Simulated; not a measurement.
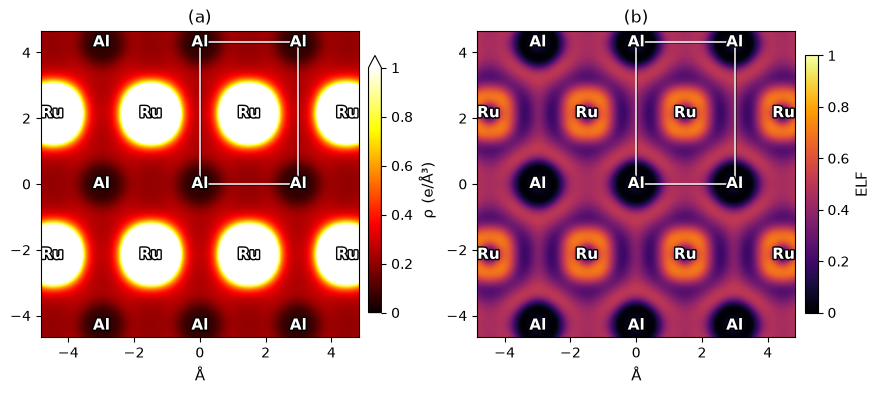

Figure. AlRu. (a) valence electron density; (b) electron localisation function on the (101) plane of the conventional cell.

Space group P4/mmm; changed on purpose from its base cell (strain +0.0350 x Voigt [0, 0, 1, 0, 0, 0], atoms carried along); computed pressure about −9 GPa in this cell; computed without spin polarisation.

Method: DFT r2SCAN, scalar-relativistic, plane waves, PAW.

Core electrons are frozen (PAW), and the valence fields are smoothed inside the atomic spheres.

Q: Interpret the plot.

A: Atoms in the plane: Al and Ru. Al–Ru (2.62 Å): ρ is about 0.34 e/Å³ halfway; the ELF is about 0.40 at the midpoint. Ru–Ru (2.99 Å): the density is about 0.28 e/Å³ at the midpoint; the ELF is about 0.35 at the midpoint. Between the atoms the lowest density in this plane is 0.2 e/Å³. The features right at Ru lie inside the PAW spheres, where the map follows smoothed inner orbitals and isn't to be read closely.

Q: Metal or insulator at this level of theory?

A: It has no gap at the Fermi level at this level of theory.

Timing: the r2SCAN single point behind this (2 atoms in its input) took 19 s of wall time on one thread of Arm Neoverse V2, with a peak memory of 0.47 GiB. Command: `dft run input.yaml --threads 1 --pin off --max-ram 2560MiB --backend cpu --events-out ev --progress --plain --runs-dir out`. The host was shared with other jobs. The program was a development build.
